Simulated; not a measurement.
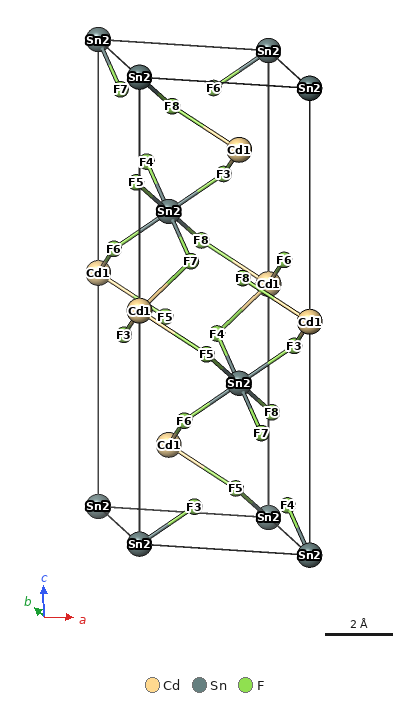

*The input geometry (ball-and-stick view of the cell 3 times as large as that of the calculation, set on its symmetry axes, seen slightly off an axis; atoms are numbered from 1 in the order of the input).*

Near neighbours in the crystal (not all of them lie inside the picture): Cd has 6 F at 2.44 Å; Sn has 6 F at 2.06 Å; F has 1 Cd at 2.44 Å and 1 Sn at 2.06 Å.

# Single-point calculation of CdSnF$_{6}$

The run: single-point calculation of CdSnF$_{6}$ (R-3, 8 atoms in the cell). Method and program: DFT PBE+D3(BJ), scalar-relativistic, plane waves, PAW, no spin polarisation.

The structure derives from an entry of the Crystallography Open Database. Figures and captions count atoms from 1; the log counts them from 0 in places.

The program's output
```
Engine: dft, x86_64-unknown-linux-gnu
Pseudopotentials: kind: paw
Pseudopotential: Cd, paw, valence charge 20, recommended cutoff 420 eV (normal), Cd.paw
Pseudopotential: Sn, paw, valence charge 14, recommended cutoff 420 eV (normal), Sn.paw
Pseudopotential: F, paw, valence charge 7, recommended cutoff 420 eV (normal), F.paw
Functional definition: PBE
  parameter kappa = 0.804
  parameter beta = 0.06672455060314922
  exchange = pbe_x(kappa = kappa, mu = beta*pi^2/3)
  correlation = pbe_c(beta = beta)
Crystal: 8 atoms, lattice volume = 120.455 Å³
Basis set: ecut = 420 eV, 2315 PW (Γ), exchange–correlation on 80×80×80 points (8 copies of the dense FFT grid, shifted against one another)
Bands: 46, of which v1, the nominal top of the filled ones, is band 38 counted from 1 (37 counted from 0)
Symmetry: 6 space group operations
Space group: R-3 (ITA 148), of the structure as read, at distance tolerance 4.9e-5 Å
k-points: 40 of 216
Non-local potential: Cd, projectors of the file, l = 0: 3, l = 1: 2, l = 2: 2, l = 3: 1
Non-local potential: Sn, projectors of the file, l = 0: 2, l = 1: 2, l = 2: 2, l = 3: 2
Non-local potential: F, projectors of the file, l = 0: 2, l = 1: 2, l = 2: 1
PAW form: soft (Blöchl's): semilocal exchange-correlation on the pseudo side does not see the compensation charge
PAW one-centre angular grid: Cd, 590 points (default); XC on 64 Gauss nodes
PAW one-centre angular grid: Sn, 590 points (default); XC on 64 Gauss nodes
PAW one-centre angular grid: F, 110 points (default); XC on 64 Gauss nodes
Initial density: superposition of atomic densities (neutral atoms: chi_scale 0, normalization atom), corrected by the library's trained network
Initial wavefunctions: pseudopotential atomic-orbital guess
Functional: x = pbe(κ = 0.804, μ = 0.2195149727645171), c = pbe(β = 0.06672455060314922)
SCF iter   1: F=—  HF=-19131.117120 eV  |F-HF|=—  |Δ(HF+E_count)|=         —  Δρ=9.48e-4  dr2=3.51e-4  ethr=1.77e-3  ⟨swp⟩=5.9  Hψ=7169  notcnv=0  defer=39
preconditioner: auto → Resta (q_TF=auto, 2.527 Å⁻¹)  ε∞=3.7  [insulator: Δε(μ)=3.008 eV  Ē_g=17.089 eV  σ=0.100 eV  W_gap=1.00  n_scr=26 (ndim 8)  ℏωp=27.9 eV  f_vac=0.160  D(μ)=0.00/eV (n_scr^D=0)  ε∞_Penn≈3.7]
SCF iter   2: F=—  HF=-19131.118713 eV  |F-HF|=—  |Δ(HF+E_count)|=   1.59e-3  Δρ=4.43e-4  dr2=8.30e-5  ethr=4.62e-7  ⟨swp⟩=3.0  Hψ=3906  notcnv=0  defer=39
SCF iter   3: F=—  HF=-19131.119043 eV  |F-HF|=—  |Δ(HF+E_count)|=   3.30e-4  Δρ=1.62e-4  dr2=2.02e-5  ethr=1.09e-7  ⟨swp⟩=2.0  Hψ=2919  notcnv=0  defer=18
automatic band count: iteration 3 solves 45 bands in place of 46: the levels show a gap, and the empty bands left out lie too high to hold charge; the band table lists the bands solved (type scf.n_extra_bands for more)
SCF iter   4: F=—  HF=-19131.119044 eV  |F-HF|=—  |Δ(HF+E_count)|=   1.64e-6  Δρ=4.14e-5  dr2=1.97e-6  ethr=2.66e-8  ⟨swp⟩=2.0  Hψ=2466  notcnv=0  defer=18
SCF iter   5: F=—  HF=-19131.119046 eV  |F-HF|=—  |Δ(HF+E_count)|=   1.71e-6  Δρ=1.68e-5  dr2=3.18e-7  ethr=2.59e-9  ⟨swp⟩=2.0  Hψ=2631  notcnv=0  defer=18
SCF iter   6: F=-19131.119046 eV  HF=-19131.119046 eV  |F-HF|=6.02e-9  |Δ(HF+E_count)|=   2.66e-7  Δρ=5.09e-6  dr2=1.93e-8  ethr=1.32e-10  ⟨swp⟩=9.3  Hψ=7873  notcnv=0
SCF 1 converged in 6 iterations: F = -19131.119046 eV  dr2 = 1.93e-8
  greatest PAW one-centre occupation: 1.000 electrons in one spin orbital (limit 2), on the Cd atom at site 0 (counted from 0), in its partial waves of l = 1
SCF converged after 6 iterations
Free energy (F): -19131.119046 eV
Harris-Foulkes:  -19131.119046 eV  (|F-HF|=6.02e-9)
Internal energy: -19131.119046 eV  (E = F + TS)
E sigma→0 (E₀):  -19131.119046 eV
Fermi energy:    3.644771 eV
--- Per-component energies (eV) ---
  E_band       = -921.705993
  E_kinetic    = 1920.186178
  E_local      = -8253.215375  (includes V_loc(G=0)·N_el)
  E_nonlocal   = 446.926155
  E_hartree    = 3599.034769
  E_xc         = -1028.471240
  E_vxc        = -919.431336  (∫ρ·V_xc dr)
  E_paw        = -9436.603257  (= ΣΔE_a)
  E_vpaw       = -1314.261319  (= ΣTr[D̂ρ^β])
  E_aug_tail   = 0.012358  (compensation charges beyond the density's cutoff)
  E_ewald      = -6378.102756
  E_disp       = -0.885877  (pairwise vdW)
  E_smearing   = -0.000000  (= −TS)
  E_closure    = -0.000000  (closes the sum)
  Σ components = -19131.119046   (vs F -19131.119046, Δ=0.00e0)
--- Forces (eV/Å), atoms counted from 1 ---
  atom   1  Cd     0.00000000     0.00000000     0.00000000
  atom   2  Sn    -0.00000000     0.00000000     0.00000000
  atom   3  F     -0.42391597    -0.92539149    -0.45682632
  atom   4  F      1.01337053     0.09557375    -0.45682632
  atom   5  F     -0.58945456     0.82981775    -0.45682632
  atom   6  F      0.42391597     0.92539149     0.45682632
  atom   7  F     -1.01337053    -0.09557375     0.45682632
  atom   8  F      0.58945456    -0.82981775     0.45682632
  max |Σ_I F_I| component: 1.11e-16 eV/Å
--- Stress (GPa, compression-positive) ---
       -9.249525       0.000001      -0.000000
       -0.000001      -9.249525       0.000000
        0.000000       0.000000      -6.122614
  P = ⅓ Tr σ = -8.2072 GPa (-82.072 kbar)
--- Band table (eV; the first three rows and the last of 40) ---
  k-point 0: bands = ["-96.9831", "-58.1114", "-58.0545", "-58.0545", "-18.4736", "-18.4736", "-18.2406", "-17.6449", "-17.5438", "-17.5438", "-16.5348", "-16.5348", "-16.5129", "-15.5587", "-15.5587", "-3.2465", "-3.0666", "-3.0666", "-2.8875", "-2.8875", "-2.7224", "-0.7715", "-0.7715", "-0.6664", "0.4587", "0.8117", "0.8117", "0.8873", "0.9774", "1.3445", "1.3445", "1.4479", "1.4479", "1.9770", "1.9770", "2.0319", "2.0319", "2.0674", "5.1469", "8.8151", "11.0589", "12.8363", "12.8363", "13.9140", "13.9831"]
  k-point 1: bands = ["-96.9831", "-58.1114", "-58.0546", "-58.0545", "-18.4783", "-18.4701", "-18.2046", "-17.6387", "-17.5825", "-17.5513", "-16.5348", "-16.5346", "-16.5127", "-15.5615", "-15.5560", "-3.1995", "-3.0739", "-3.0649", "-2.9035", "-2.8953", "-2.7485", "-0.8108", "-0.6699", "-0.5725", "0.5162", "0.6093", "0.8591", "0.9566", "1.0659", "1.1589", "1.2767", "1.4567", "1.5369", "1.8547", "1.9168", "1.9681", "2.0229", "2.0842", "5.5314", "8.6002", "11.2698", "12.6654", "12.8019", "13.6186", "13.7404"]
  k-point 2: bands = ["-96.9831", "-58.1114", "-58.0546", "-58.0546", "-18.4909", "-18.4636", "-18.1042", "-17.6937", "-17.6177", "-17.5663", "-16.5348", "-16.5343", "-16.5123", "-15.5668", "-15.5503", "-3.0920", "-3.0790", "-3.0740", "-2.9261", "-2.8958", "-2.8147", "-0.9029", "-0.4891", "-0.2942", "0.3977", "0.5763", "0.7620", "0.9109", "1.0487", "1.1967", "1.2603", "1.4185", "1.5856", "1.6232", "1.8442", "1.8922", "2.0311", "2.0848", "6.3740", "8.0483", "11.6784", "12.4191", "12.6554", "13.1648", "13.4458"]
  k-point 39: bands = ["-96.9831", "-58.1114", "-58.0546", "-58.0546", "-18.4107", "-18.4107", "-18.0425", "-17.8608", "-17.6515", "-17.6515", "-16.5347", "-16.5347", "-16.5127", "-15.5081", "-15.5081", "-3.1273", "-3.1273", "-2.9328", "-2.9320", "-2.8916", "-2.8916", "-0.5725", "-0.2576", "-0.2576", "0.2253", "0.2253", "0.3233", "0.8618", "1.1041", "1.3489", "1.3489", "1.5271", "1.5546", "1.5546", "1.9119", "1.9119", "2.0728", "2.0728", "6.9325", "7.2043", "11.3822", "12.8405", "12.8670", "12.8670", "13.5924"]
```

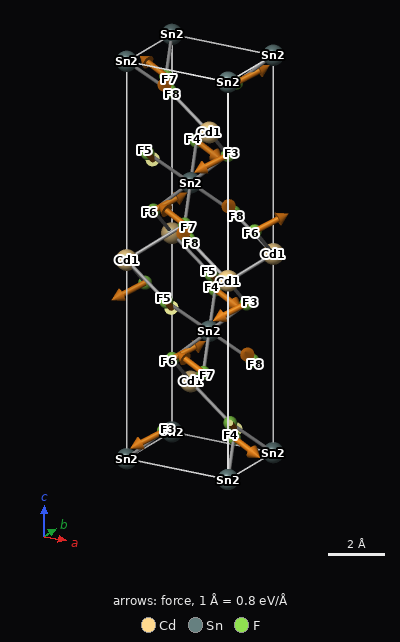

*Forces on the atoms as orange arrows (ball-and-stick view of the cell 3 times as large as that of the calculation, set on its symmetry axes, seen slightly off an axis; atoms are numbered from 1 in the order of the input).*

The largest act on all 6 F atoms (1.12 eV/Å). The geometry is not a stationary point of this energy.

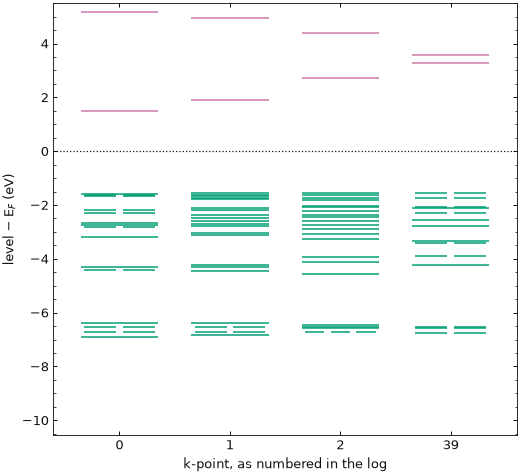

*Kohn–Sham levels near the Fermi level (dotted) at the few k-points that the log prints; levels within 0.02 eV of each other stand side by side.*

Among these points the highest filled and lowest empty levels are 3.06 eV apart; the gap on the full mesh, 3.01 eV, has an edge at a point that isn't printed.

The run was set up as follows.

Input
```yaml
crystal:
  lattice:
    - [2.685, 1.5501854728, 4.8233333333]
    - [-2.685, 1.5501854728, 4.8233333333]
    - [0.0, -3.1003709455, 4.8233333333]
  atoms:
    - { symbol: Cd, position: [0.5, 0.5, 0.5] }
    - { symbol: Sn, position: [0.0, 0.0, 0.0] }
    - { symbol: F, position: [0.421, 0.809, 0.019] }
    - { symbol: F, position: [0.019, 0.421, 0.809] }
    - { symbol: F, position: [0.809, 0.019, 0.421] }
    - { symbol: F, position: [0.579, 0.191, 0.981] }
    - { symbol: F, position: [0.981, 0.579, 0.191] }
    - { symbol: F, position: [0.191, 0.981, 0.579] }
basis:
  ecutwfc: 420
kpoints:
  mp_grid: { grid: [6, 6, 6] }
hamiltonian:
  xc: pbe
  dispersion: d3bj
scf:
  occupations: { method: gaussian, width: 0.1 }
output:
  forces: true
  stress: true
  eigenvalues: true
```

Run as:
```bash
dft run input.yaml --threads 2 --pin off --max-ram 5120MiB --backend cpu --events-out ev --progress --plain --runs-dir out
```

Summary

```json
{"quantity": "outcome", "value": "converged"}
{"quantity": "space group (tolerance 0.01 Å)", "value": "R-3 (148)"}
{"quantity": "electrons treated", "value": "76"}
{"quantity": "free energy", "value": "−19131.1190 eV"}
{"quantity": "Fermi energy", "value": "3.645 eV"}
{"quantity": "gap on the k-point mesh", "value": "3.01 eV"}
{"quantity": "pressure", "value": "−8.21 GPa"}
{"quantity": "largest force (length of the vector)", "value": "1.116 eV/Å"}
{"quantity": "hardware", "value": "2 threads of Intel Xeon @ 2.60GHz (Ice Lake), 24 GiB of memory available, shared host"}
{"quantity": "wall time", "value": "3.7 s (CPU time 7.2 s)"}
{"quantity": "peak memory", "value": "0.57 GiB"}
```

The cell is under a tension of 8.2 GPa at this level, so it is not at its equilibrium volume.
